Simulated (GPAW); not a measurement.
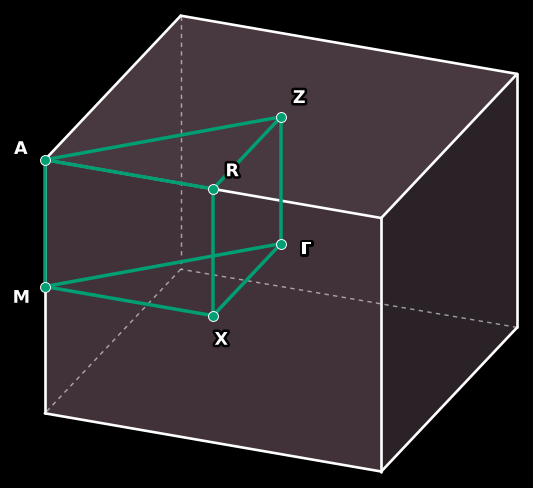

For MnPt, an entry of the Crystallography Open Database, as set up for an electronic-structure calculation: the figure shows the first Brillouin zone with its special points and a band path. All values are computed from the atomic coordinates in the standard setting (tolerance 0.002 Å).

Labels and path follow the convention of Hinuma et al. (2017), as computed by seekpath.

### Name the Bravais lattice of the crystal.

A primitive tetragonal lattice (tP; extended symbol tP1). The zone is a parallelepiped in its combinatorial type: 6 faces (6 with 4 edges), 12 edges, 8 vertices.

### Write the standard path through the labelled points.

Γ–X–M–Γ–Z–R–A–Z | X–R | M–A

Run time: the PBE single point behind this (2 atoms in its input) took 54 s on one thread of Intel Xeon Platinum 8488C (Sapphire Rapids). The host was shared, so the time is rough.
